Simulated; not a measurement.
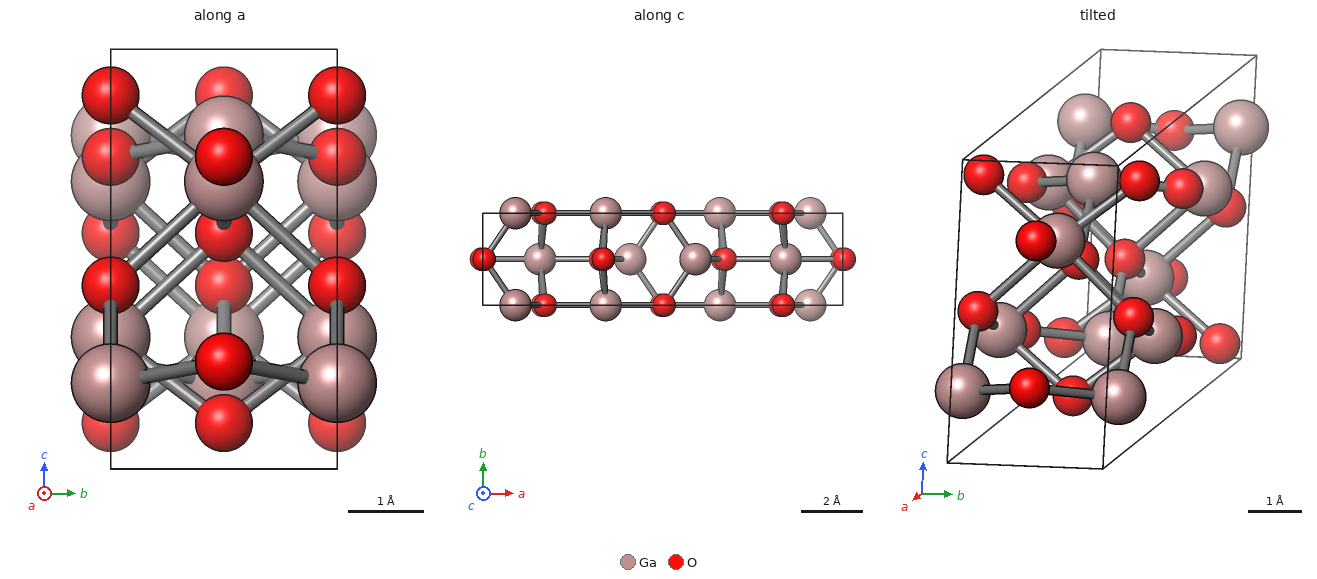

Shown here is a ball-and-stick view of the crystal, taken along the a axis, along the c axis and slightly off an axis. The box is the conventional unit cell; atoms on or close to its faces, edges and corners are drawn wherever they repeat.

Bond cut-offs: Ga–O up to 2.38 Å (cut-off distances).

Question: What composition does the cell have?

Answer: Ga2O3. The cell holds 8 Ga, 12 O, counting shared atoms by their share.

Question: Name the space group.

Answer: C2/m (No. 12), with Ga on 4i, Ga on 4i, O on 4i, O on 4i and O on 4i.

Question: What is the topology of the bonding, in broad terms?

Answer: The bonds build a three-dimensional framework.

The cell started as a structure listed in the Materials Project. Earlier steps of the study, as a rule a relaxation of our own, may have changed the cell and positions, so they can lie some per cent off the listed ones. It was run through an electronic-structure code as a DFT input.

Run time: the PBEsol single point behind this (40 atoms in its input) needed 4.7 s of wall time on 8 threads of Arm Neoverse V1, with a peak memory of 1.9 GiB. The host was shared, so the time is rough. The program was a development build.
